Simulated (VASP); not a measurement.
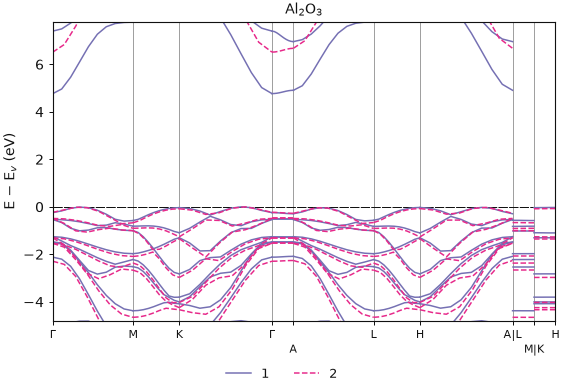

Band structures of Al2O3, space group P-6m2 (No. 187), 5 atoms in the cell (a = 2.884 Å, c = 9.337 Å (hexagonal axes)), by two methods on the same cell. Each is counted from its own valence-band top.

Question: Which curve is which? The methods: HSE06, PBE.

Answer: 1 is PBE; 2 is HSE06. PBE gives a gap of 4.77 eV along the path and HSE06 gives a gap of 6.51 eV along the path.

Settings. PBE: VASP PAW PBE potentials, release 54 (Al, O), no spin polarisation, no spin-orbit coupling, 8×8×3 k mesh, 900 eV cutoff, Fermi-Dirac smearing of 0.05 eV (VASP 6.6.1). HSE06: VASP PAW PBE potentials, release 64 (Al, O), no spin polarisation, no spin-orbit coupling, 6×6×2 k mesh, 520 eV cutoff, Gaussian smearing of 0.02 eV (VASP).

The cell is at 0 GPa in PBE and −5 GPa in HSE06. The usual form of Al2O3 is corundum. LDA, GGA and most meta-GGA functionals understate gaps. HSE06: the PAW data sets were made with another functional. HSE06: the k mesh is thin for exact exchange.

Timing: of two timed runs behind this (inputs of 5 atoms), the shorter needed 66 s of wall time and the longer 18 min, on 1 to 4 MPI ranks of Intel Xeon 6975P-C (Granite Rapids) or Intel Xeon Platinum 8488C (Sapphire Rapids). The hosts were shared with other jobs, which can slow a run.
